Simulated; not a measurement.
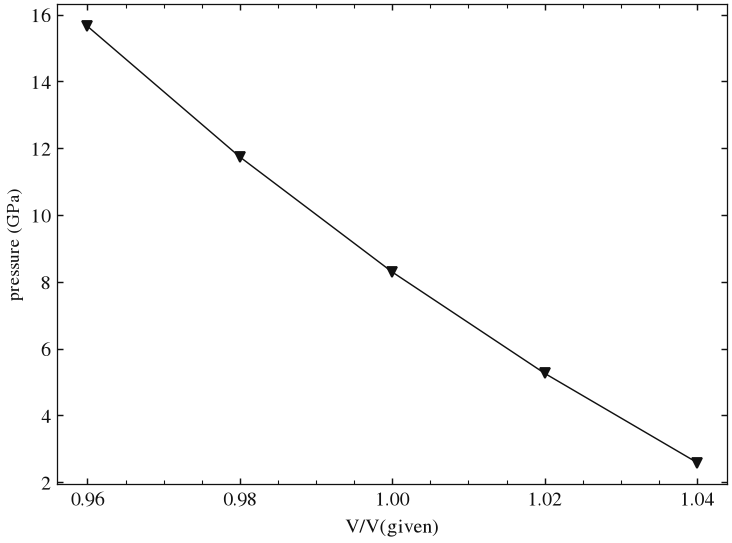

The plot gives the computed pressure against V/V(given) for HgPd, space group P4/mmm (No. 123).

Starting cell:
```xyz
2
Lattice="3.0300 0.0000 0.0000 0.0000 3.0300 0.0000 0.0000 0.0000 3.6920" Properties=species:S:1:pos:R:3 pbc="T T T"
Hg    0.0000    0.0000    0.0000
Pd    1.5150    1.5150    1.8460
```

How it was computed, with an electronic-structure code: periodic Kohn-Sham DFT of a crystal at fixed atoms, scaled to the stated factor times the given cell; pressure positive in compression. Level: PBE, no spin-orbit coupling.

- method: frozen-core PAW
- relativity: scalar
- k mesh: 11×11×9
- occupations: Fermi–Dirac
- smearing width: 0.05 eV
- wave cutoff: 420 eV
- PAW set: soft_2

V(given) is 16.95 Å³/atom.

From this curve and the settings, what does the calculation give for the largest field gradient Vzz at the same points?

The largest field gradient Vzz rises from −9.739 1e21 V/m² at V/V(given) 0.96 to −9.145 1e21 V/m² at 1.04.

```csv
V/V(given),largest field gradient Vzz (1e21 V/m²)
0.96,-9.739
0.98,-9.572
1.00,-9.433
1.02,-9.281
1.04,-9.145
```

Limits of the calculation: field gradient without spin-orbit coupling on heavy atoms; no gap: field gradients move with the k mesh; no spin-orbit coupling on heavy atoms; the volumes run don't bracket the minimum of the energy, so any equilibrium value is extrapolated; the atomic fractions, and in a volume scan the shape, are frozen while scaling, which makes layered, chain and framework solids too stiff.

Cost: 5 timed runs behind this (inputs of 2 atoms) needed 5.3 to 16 s of wall time each (median 5.9 s), on one thread (processor not recorded). Launch command: `dft run input.yaml --threads 1 --pin off --max-ram 2048MiB --backend cpu --events-out ev --progress --plain --runs-dir out`. The program was a development build.
